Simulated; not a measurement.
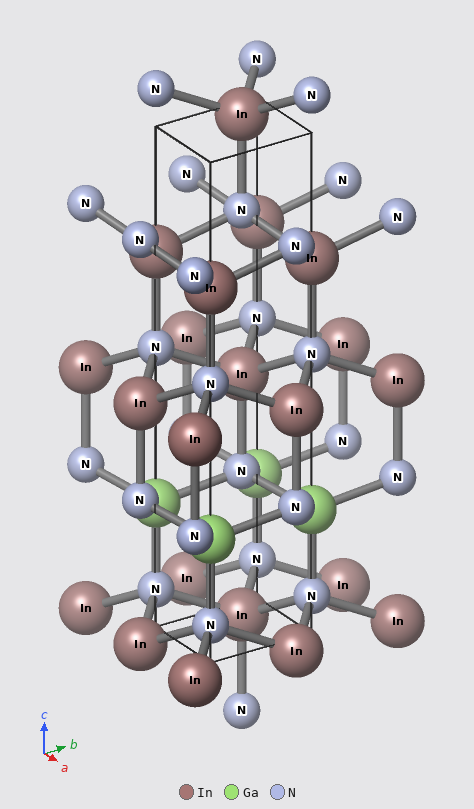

Drawn in the ball-and-stick manner and seen slightly off an axis. The lines enclose the simulation cell; boundary atoms appear with their images. The first bonded neighbours in the surrounding cells are also shown.

```yaml
crystal:
  lattice:
    - [3.44675, 0.00000, 0.00000]
    - [-1.72337, 2.98497, 0.00000]
    - [0.00000, 0.00000, 11.23484]
  atoms:
    - { symbol: In, position: [0.00000, 0.00000, 0.74934] }
    - { symbol: In, position: [0.33333, 0.66667, 0.00865] }
    - { symbol: In, position: [0.33333, 0.66667, 0.48983] }
    - { symbol: Ga, position: [0.00000, 0.00000, 0.24688] }
    - { symbol: N, position: [0.00000, 0.00000, 0.07510] }
    - { symbol: N, position: [0.00000, 0.00000, 0.55781] }
    - { symbol: N, position: [0.33333, 0.66667, 0.29610] }
    - { symbol: N, position: [0.33333, 0.66667, 0.81709] }
```

Method used: DFT PBEsol, scalar-relativistic, plane waves, PAW. It ran with a kinetic-energy cutoff of 420 eV, 12×12×4 k-points, Gaussian smearing of 0.1 eV, no spin polarisation.

Question: Predict the Bader charges.

Answer: In +1.41 to +1.46 e; Ga +1.49 e; N -1.45 e.

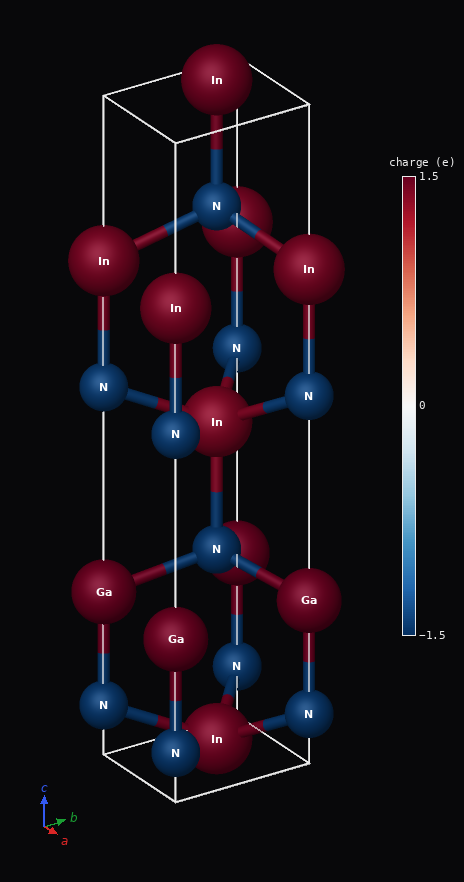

The atoms coloured by those charges.

The structure comes from a structure listed in the Materials Project. Earlier steps of the study may have refined or changed the cell and positions. It was the input of a calculation with the program.

Cost: the PBEsol single point behind this (8 atoms in its input) took 1.8 min on 2 threads of Intel Xeon Platinum 8488C (Sapphire Rapids), with a peak memory of 1 GiB. Command: `dft run input.yaml --threads 2 --pin off --max-ram 5120MiB --backend cpu --events-out ev --progress --plain --runs-dir out`. The host was shared, so the time is rough. The program was a development build.
